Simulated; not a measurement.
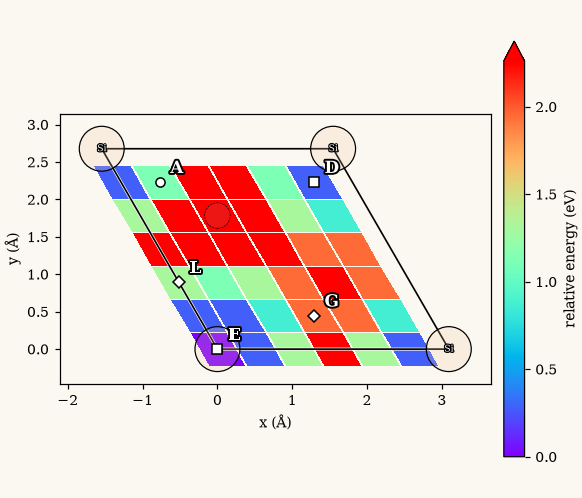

F on a SiC(001) slab cut from the P6_3mc phase, its upper half relaxed before the scan (32 atoms of substrate and one adsorbate in a 2 × 2 cell). F is moved over the surface cell; relaxed at each place: the height of the adsorbate's atoms; substrate rigid; the origin of the map has the adsorbate above Si29. Places are given modulo a cell vector. The map is drawn in real space over the plane of the surface. The scan uses a 6 × 6 grid; 10 points were computed and 26 follow by symmetry. Places are given in fractions of the 1 × 1 surface cell. All energies are given in eV relative to the lowest grid point. Energies and slopes of some neighbouring points disagree (a jump in structure or state, or too coarse a mesh). At some places the adsorbate sinks to or below the level of the top layer. The magnetic moment jumps between some neighbouring points. Theory: DFT PBE, scalar-relativistic, plane waves, PAW. Settings: cutoff 420 eV, k-mesh 6×6×1, gaussian smearing 0.05 eV, spin-polarised.

Drawn: one coloured cell a grid point, labelled circles for the atoms of the top layer and small ones for the second layer, the outline of one cell of the plane, one colour for all values above the top of the scale, lettered points.

**Is A the lowest point of the computed grid?**

No. A lies 1.12 eV above the lowest grid point, which is at the top site over a surface Si atom, (0/6, 0/6) of the cell vectors.

**Rank the lettered points by energy, lowest first.**

E (0.00 eV), D (0.28 eV), A (1.12 eV), L (1.31 eV), G (1.95 eV).

PAW datasets: the set soft_1.

A run of the calculation behind this (33 atoms in its input) took 1.7 h of wall time on 4 threads of Arm Neoverse V1. Command: `dft run input.yaml --threads 4 --pin off --max-ram 12288MiB --backend cpu --events-out ev --progress --plain --runs-dir out`. The host was shared, and the program was a development build.
